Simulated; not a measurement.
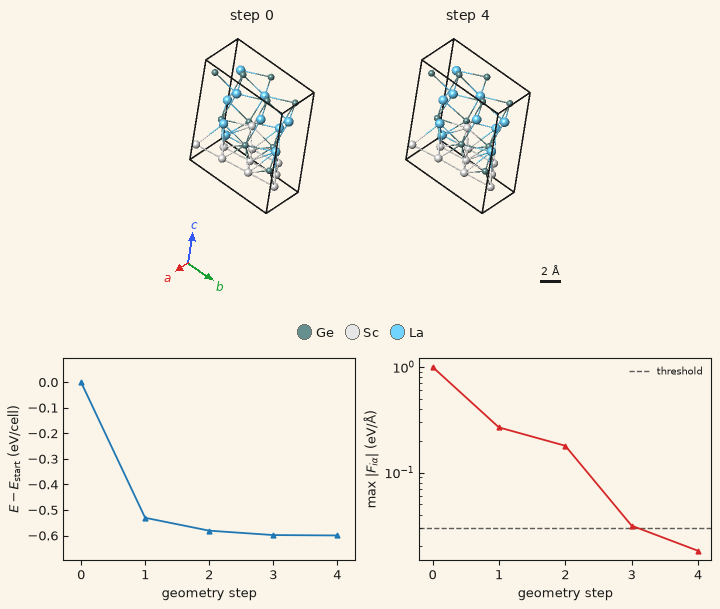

First and last geometry of a relaxation of a defect cell of composition LaScGe, with the history of the run. The picture is a ball-and-stick view of the cell of the calculation (origin shifted), seen slightly off an axis.

Atoms near the defect were shaken at random by about 0.03 Å in each direction, so part of the fall in energy undoes that.

These are results of DFT PBE, scalar-relativistic, plane waves, PAW, not measurements. (plane-wave cutoff 420 eV; k-point mesh 3 × 3 × 3; occupations gaussian; smearing width 0.05 eV; no spin polarisation; atoms relaxed in a fixed cell; force threshold 0.03 eV/Å; at most 40 steps)

**Did the run converge, and what did it change?**

It converged. Over 4 geometry steps the energy falls by 0.599 eV per cell of the calculation. The largest force component goes from 1 to 0.018 eV/Å. The largest move is that of a Sc atom, 0.20 Å roughly along [0 −1 −3]. Largest moves by element: Sc 0.20 Å, Ge 0.19 Å, La 0.08 Å. The cell stays as it was. Among the contacts that change: Sc–Sc 3.620 → 3.355 Å, Ge–Sc 3.266 → 3.015 Å, Ge–La 2.880 → 3.073 Å, Ge–La 2.906 → 3.099 Å. Bond angles that change, for instance: Ge–Sc–Ge 144.7° → 154.4°, Ge–Sc–Ge 146.0° → 154.7°, Ge–Sc–Ge 107.0° → 100.1°. Cost: 3.5 min on 8 threads of AMD EPYC 7R43 64-Core Processor (Zen 3), with other jobs on the host, peak memory 6.8 GiB.
